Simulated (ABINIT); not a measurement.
System: CdS (space group F-43m).

Computed with ABINIT 10.8.3: plane-wave DFT, no spin polarisation; energies at scaled volumes of the given cell, shape and fractions fixed, counted from the fit's minimum, third-order Birch-Murnaghan fit. All runs: no spin polarisation.

```json
{"setting": "k mesh", "value": "8×8×8"}
{"setting": "occupations", "value": "Fermi–Dirac"}
{"setting": "smearing width", "value": "0.05 eV"}
{"setting": "potentials", "value": "JTH PAW PBE v2.0"}
{"setting": "wave cutoff", "value": "707.5 eV"}
```

Predict the pressure against volume, with one curve for each functional. The cases: PBE; PBEsol; PW91; WC.

The fitted equilibrium volumes, smallest first, are PBEsol 24.731, WC 24.761, PW91 25.943, PBE 26.042 Å³/atom. The fitted bulk moduli, smallest first, are PBE 53.5, PW91 54.3, PBEsol 61.4, WC 61.5 GPa. For PBE, the pressure falls from 7.40 GPa at volume 23.32 Å³/atom to −0.72 GPa at 26.30 Å³/atom, and changes sign near 25.95 Å³/atom. For PBEsol, the pressure falls from 3.91 GPa at volume 23.32 Å³/atom to −3.50 GPa at 26.30 Å³/atom, and changes sign near 24.65 Å³/atom. For PW91, the pressure falls from 7.20 GPa at volume 23.32 Å³/atom to −0.90 GPa at 26.30 Å³/atom, and changes sign near 25.86 Å³/atom.

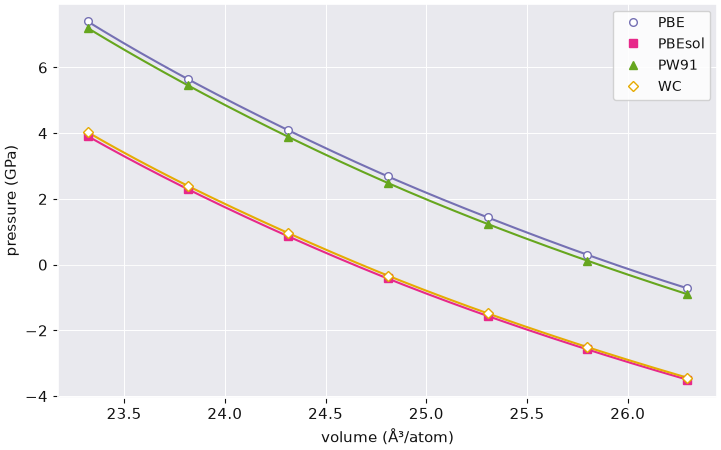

Caveats: pressures at fixed basis lie under the slope of the energies.

Wall-clock times with 2 atoms in the input: PBE equation of state, 2.1 min; PW91 equation of state, 2.5 min; WC equation of state, 2.7 min; PBEsol equation of state, 3.7 min. They ran on one thread of Intel Xeon 6975P-C (Granite Rapids). Launch command: `abinit run.abi > log 2>&1`. This isn't a like-for-like benchmark. The hosts were shared with other jobs, which can slow a run.
